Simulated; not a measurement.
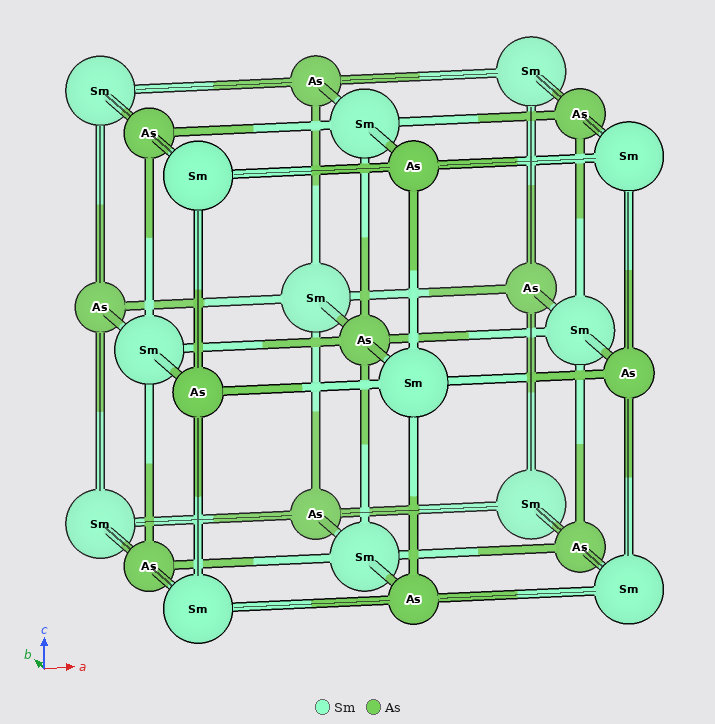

Ball-and-stick drawing of the structure, looking slightly off an axis. The parallelepiped is the conventional unit cell.

Connected in the drawing: As–Sm up to 3.76 Å (cut-off distances).

Question: What composition does the cell have?

Answer: SmAs. The cell holds 4 Sm, 4 As, counting shared atoms by their share.

Question: Lattice type?

Answer: Face-centred cubic.

Question: What is the name of this structure type?

Answer: Rock salt (NaCl type).

Question: What does the coordination shell of As look like?

Answer: Each As has six Sm in an octahedral arrangement.

Question: What extended units do the bonds make?

Answer: The bonds build a three-dimensional framework.

The initial geometry was a structure as deposited in the Crystallography Open Database. The cell was then strained or its atoms displaced on purpose. It was the input of a calculation with the program.

Cost: the run behind this (2 atoms in its input) took 57 s of wall time on one thread (processor not recorded). Launch command: `dft run input.yaml --threads 1 --pin off --max-ram 3072MiB --backend cpu --events-out ev --progress --plain --runs-dir out`. The program was a development build.
